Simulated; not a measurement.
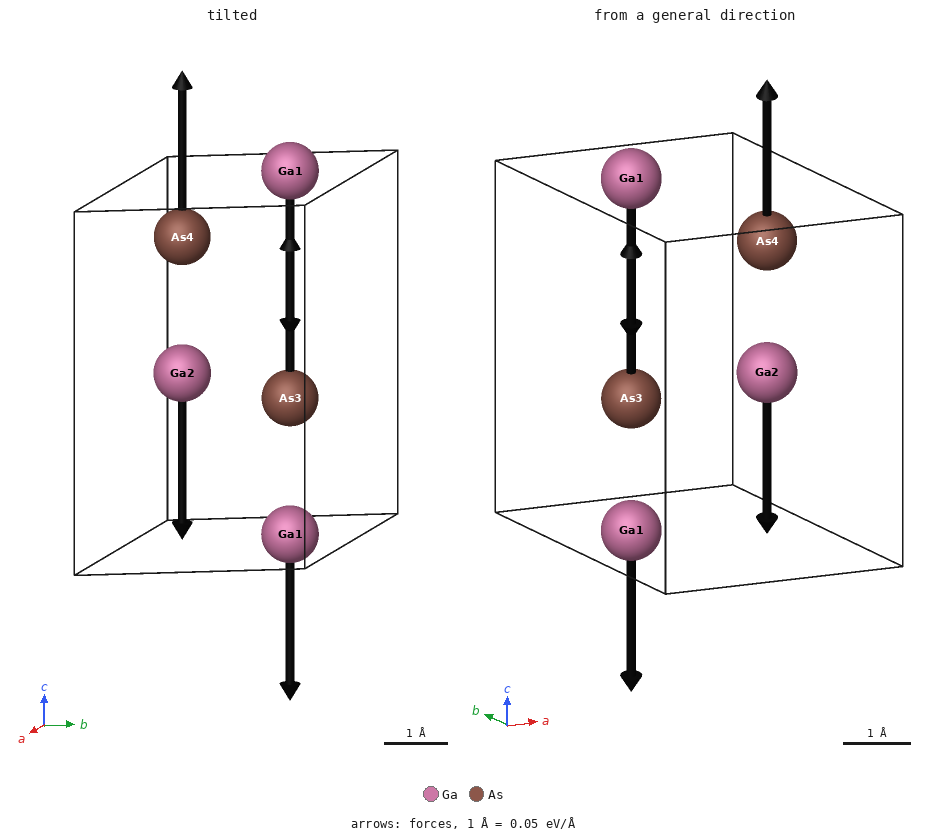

This spheres-only model is shown slightly off an axis and from a general direction. Thin lines show the simulation cell, with boundary atoms drawn in all their periodic places. The arrows are the computed forces on the atoms.

System: GaAs. All computed values are from DFT PBE, scalar-relativistic, plane waves, PAW. Settings: a basis cut at 420 eV, a 9×9×6 mesh of k-points, Gaussian smearing of 0.02 eV, no spin polarisation.

Do the forces show a relaxed structure?

No. The atoms still feel forces of up to about 0.12 eV/Å, above a usual threshold of 0.01 to 0.03 eV/Å.

Which atom carries the strongest force?

Ga1, Ga2, As3 and As4, about 0.12 eV/Å.

Mean force by element?

Mean magnitudes: about Ga 0.12 eV/Å, As 0.12 eV/Å.

The model was built from a structure as deposited in the Crystallography Open Database, with elements exchanged, so it need not be a known form of the compound. The cell was then strained or its atoms displaced on purpose. An electronic-structure calculation with the program was run on it.

Cost: the PBE single point behind this (4 atoms in its input) needed 12 s on one thread (processor not recorded). The program was a development build.
